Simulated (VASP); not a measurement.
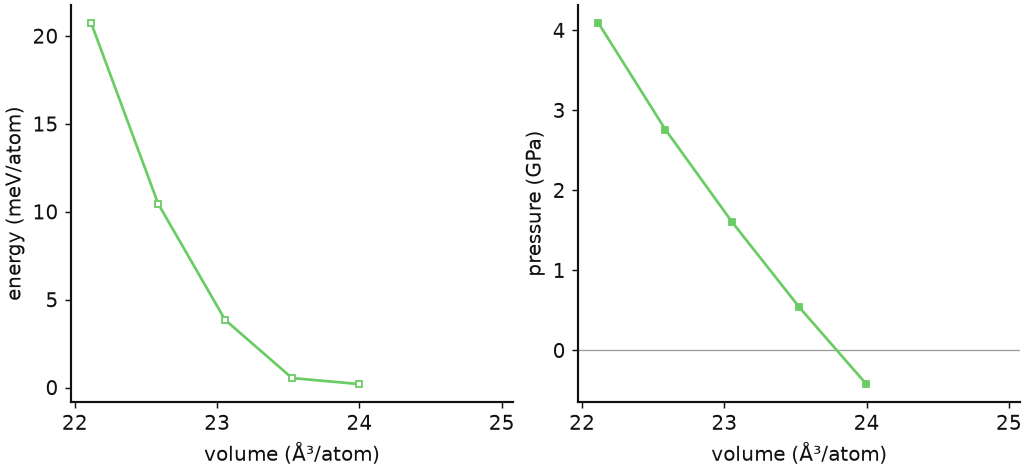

Plotted: energy and pressure against volume for EuGe₂, space group P-3m1 (No. 164).

Cell as given: a = 4.358 Å, b = 4.358 Å, c = 4.291 Å, α = 90.00°, β = 90.00°, γ = 120.00°; 3 atoms.

How it was computed, with VASP 6.6.1: plane-wave DFT, collinear spins; energies at scaled volumes of the given cell, shape and fractions fixed, counted from the fit's minimum, third-order Birch-Murnaghan fit. Level: PBE, collinear spin.

| setting | value |
| --- | --- |
| k mesh | 7×7×6 |
| occupations | Fermi–Dirac |
| smearing width | 0.05 eV |
| potentials | VASP PAW PBE potentials, recommended |
| wave cutoff | 520 eV |

The points at volume 24.47 Å³/atom and 24.94 Å³/atom are left out of the plot. What values does the calculation give there?

```
volume (Å³/atom)  energy (meV/atom)  pressure (GPa)
           24.47               2.45           -1.27
           24.94               7.06           -2.04
```

Limits of the calculation: the atomic fractions, and in a volume scan the shape, are frozen while scaling, which makes layered, chain and framework solids too stiff.

Wall time of the runs with 3 atoms in the input: PBE single point, 3.9 min; PBE equation of state (7 runs), 3.2 to 27 min each. They ran on one MPI rank of Intel Xeon Platinum 8488C (Sapphire Rapids). Launch command: `mpirun -np 1 vasp_std > vasp.out`. Each time covers all that its run computed. The hosts were shared, so the times are rough.
